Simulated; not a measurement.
Input file:

```
crystal:
  lattice:
    - [3.1864878604, 0.0, 0.0]
    - [0.0, 3.1864878604, 0.0]
    - [0.0, 0.0, 4.4903888322]
  atoms:
    - { symbol: Al, position: [0.5, 0.5, 0.5] }
    - { symbol: Ga, position: [0.0, 0.0, 0.0] }
    - { symbol: "N", position: [0.5, 0.0, 0.7390927666] }
    - { symbol: "N", position: [0.0, 0.5, 0.2609072334] }
kpoints:
  mp_grid: { grid: [8, 8, 6] }
  band_path:
    path:
      - [0.0, 0.0, 0.0]
      - [0.0, 0.5, 0.0]
      - [0.5, 0.5, 0.0]
      - [0.0, 0.0, 0.5]
      - [0.0, 0.5, 0.5]
      - [0.5, 0.5, 0.5]
    npoints: 1
hamiltonian:
  xc: r2scan
scf:
  occupations: { method: fixed }
  n_extra_bands: 5
output:
  forces: true
  stress: true
  eigenvalues: true
  write_density: true
  write_potential: true
  elf: true
  volumetric_format: npy
```

Command:

```sh
dft run input.yaml --threads 4 --pin off --max-ram 4608MiB --backend cpu --events-out ev --progress --plain --runs-dir out
```

Below, planes, directions and counts refer to the conventional cell (a = 3.19 Å, b = 3.19 Å, c = 4.49 Å, α = 90.00°, β = 90.00°, γ = 90.00°).

Space group P-4m2; a cell that goes back to a database of computed crystals (as listed there, or changed since), not necessarily the ambient phase; started from the database structure prototype, which need not be the ambient phase; changed on purpose from its base cell (hydrostatic strain +1.5%); computed pressure about −8 GPa in this cell.

Method: DFT, r2SCAN, plane waves, PAW.

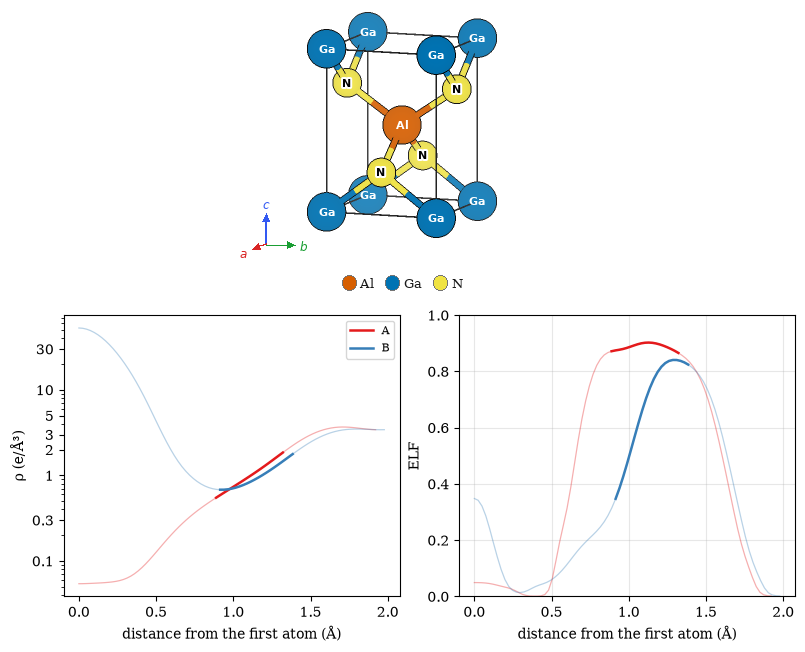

AlGaN2. Valence charge density (pseudo) and ELF along straight lines between neighbouring atoms. Thin, pale parts lie inside the atomic spheres. The structure is drawn too.

The density is the valence pseudo-density of a PAW calculation; it isn't the true density close to the nuclei.

Which curve belongs to which contact (Al–N and Ga–N)? The first atom named is at distance zero.

Answer. Curve A: Al–N (1.92 Å): ρ at the midpoint is about 0.66 e/Å³; the ELF peaks at about 0.90 between the atoms, as expected for a shared but strongly polarised pair. Curve B: Ga–N (1.98 Å): ρ at the midpoint is about 0.7 e/Å³; the ELF peaks at about 0.85 in the valence shell of N, 0.7 Å from its nucleus, and is about 0.45 at the midpoint.

Run time: the r2SCAN single point behind this (4 atoms in its input) took 4.6 s on 4 threads of Arm Neoverse V1, with a peak memory of 0.48 GiB. The host was shared with other jobs. The program was a development build.
